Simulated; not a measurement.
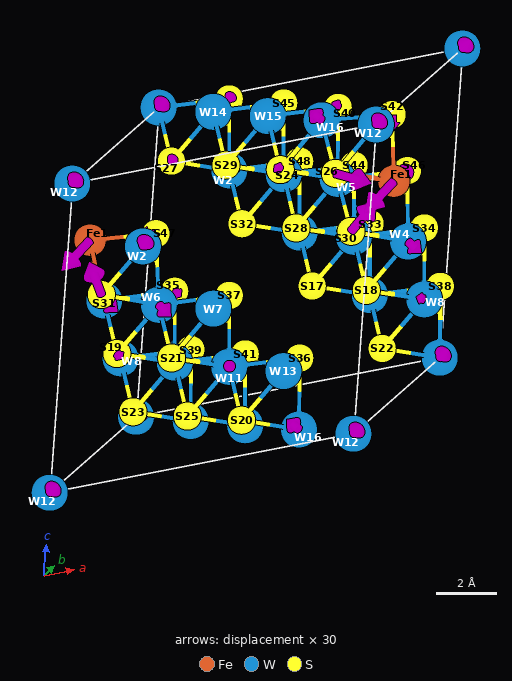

A relaxation of a defect cell of composition FeW15S32 (cell charge −1). The starting structure is drawn; purple arrows show the displacements, magnified 30 times.

A ball-and-stick model of the cell of the calculation, seen slightly off an axis.

Case: Fe on a W site (a), charge -1, atoms relaxed at the host's cell.

These are results of DFT PBE, scalar-relativistic, plane waves, PAW, not measurements. Settings: plane-wave cutoff 420 eV; k-point mesh 2 × 2 × 2; occupations gaussian; smearing width 0.01 eV; mesh shifted by (0.5, 0.5, 0.5); collinear spin; atoms relaxed in a fixed cell; force threshold 0.025 eV/Å; at most 45 steps.

What happened in the run?

Answer. The largest moves, 0.054 Å, are those of Fe and S atoms. By element the largest moves are Fe 0.054 Å, S 0.053 Å, W 0.024 Å. The lattice vectors keep their values. Among the contacts that change: Fe–S 2.448 → 2.360 Å, W–W 3.194 → 3.236 Å, S–W 2.405 → 2.425 Å, W–W 3.182 → 3.164 Å. Bond angles that change, for instance: Fe–S–W 82.5° → 84.6°, S–W–S 78.1° → 76.1°. Over 4 geometry steps the energy falls by 45.4 meV per cell of the calculation. Largest force component: 0.35 eV/Å at the start, 0.018 eV/Å at the end.

Limits of the set-up: the cell is charged, on a uniform background, and energies carry no finite-size correction.

The PBE relaxation behind this (48 atoms in its input) took 3.9 min of wall time on 4 threads of Intel Xeon 6975P-C (Granite Rapids), with a peak memory of 5 GiB. Command: `dft run input.yaml --threads 4 --pin off --max-ram 10240MiB --backend cpu --events-out ev --progress --plain --runs-dir out`. The machine was shared, and the program was a development build.
